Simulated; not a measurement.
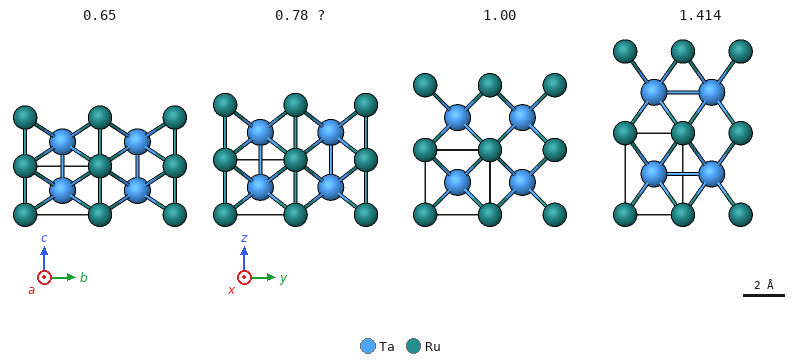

Energy scan for crystalline TaRu (Pm-3m), in which the ratio of the cell's length along z to its lengths across, counted as 1 for the reference, is changed at fixed volume (a tetragonal or Bain path), with the atoms kept at their fractional coordinates. x, y and z are the Cartesian axes of the input. A ball-and-stick model of the cell of the calculation, repeated 3 × 2 × 2 with one cell outlined, seen along the a axis.

The calculation used DFT r2SCAN, scalar-relativistic, plane waves, PAW. (plane-wave cutoff 500 eV; k-point mesh 16 × 16 × 16; occupations gaussian; smearing width 0.15 eV; no spin polarisation). Energies (free energies at the smearing named) are counted from the cell as listed in its source, which wasn't relaxed.

```tsv
axial ratio over its reference value	ΔE (meV/atom)
0.650	895
0.707	589
0.780	?
0.850	73
0.920	−3
1.000	0
1.100	−34
1.200	−4
1.300	92
1.414	196
```

Estimate the missing energy from the other rows, and compare with the calculation.

A straight line between the two neighbours gives 326 meV/atom. A cubic through the four nearest rows (0.650, 0.707, 0.850, 0.920) gives, with Lagrange weights, (−0.2324)(895) + (0.7338)(589) + (0.6636)(73) + (−0.1650)(−3) = 273 meV/atom. The calculation gives 273 meV/atom, so the cubic is right to the digits shown and the straight line 53 meV/atom too high, as the curve bends upwards here.

The whole profile:

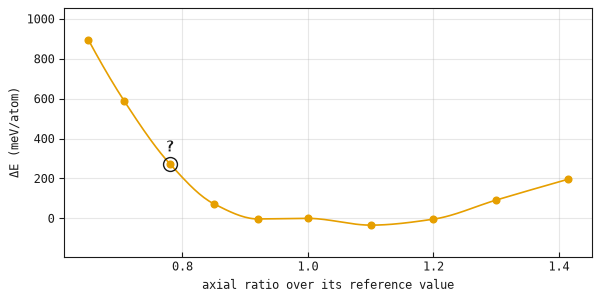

Run times: 10 of the runs behind this (r2SCAN single point; inputs of 2 atoms) took 11 to 75 s of wall time each (median 46 s), on one thread of Arm Neoverse V2 or Intel Xeon at 2.5 GHz (Skylake/Cascade Lake). Launch command: `dft run input.yaml --threads 1 --pin off --max-ram 2560MiB --backend cpu --events-out ev --progress --plain --runs-dir out`. The hosts were shared with other jobs. The program was a development build.
